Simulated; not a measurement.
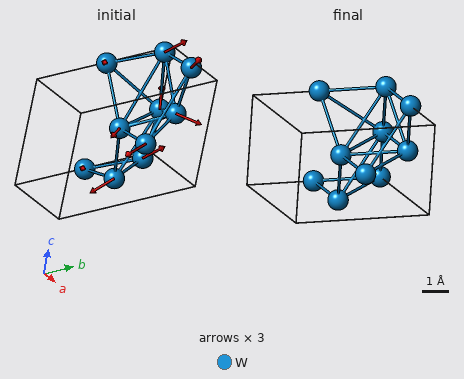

The structure of solid W (set up in P1) before (left) and after (right) a relaxation, at one scale. The red arrows give the displacements (the part carried along by the change of the cell is left out), magnified 3 times.

Style: ball-and-stick. Shown: the cell of the calculation, reduced to other axes, slightly off an axis. Lengths and directions refer to the drawn axes.

Case: all atoms moved at random, sigma 0.25 Å for each component; relaxed back.

Method: DFT PBE, scalar-relativistic, plane waves, PAW. (plane-wave cutoff 420 eV; k-point mesh 8 × 8 × 8; occupations gaussian; smearing width 0.15 eV; no spin polarisation; cell and atoms relaxed; force threshold 0.01 eV/Å; at most 80 steps)

> What changed between the two?

A W atom moves most relative to the cell: 0.46 Å along [1 −1 0]. The volume changes by −2.0 %, with a 5.709 → 6.366 Å (+11.5 %), b = c 5.709 → 5.513 Å (−3.4 %), α 60.0° → 70.5°, β 60.0° → 54.7°, γ 60.0° → 54.7°. Some distances before and after: W–W 4.842 → 3.183 Å, W–W 4.634 → 3.183 Å, W–W 4.171 → 3.183 Å, W–W 3.622 → 2.757 Å. New near contacts form: W–W (4.17 → 3.18 Å). The space group (tolerance 0.01 Å) goes from P1 (No. 1) to Im-3m (No. 229). After 10 accepted moves (12 points after the start) the energy has fallen by 1690 meV per atom. Largest force component: 11 eV/Å at the start, 0.00018 eV/Å at the end. The pressure goes from 49.65 to 0.00 GPa. At 2 points the geometry stayed and the basis and grid were re-selected for the new cell (energy shift of 1.2 meV per atom at most each time).

Cost: the PBE cell relaxation behind this (8 atoms in its input) needed 7.1 min of wall time on 2 threads of AMD EPYC 9R45 (Zen 5), with a peak memory of 1.7 GiB. The command was `dft run input.yaml --threads 2 --pin off --max-ram 5120MiB --backend cpu --events-out ev --progress --plain --runs-dir out`. The host was shared, so the time is rough. The program was a development build.
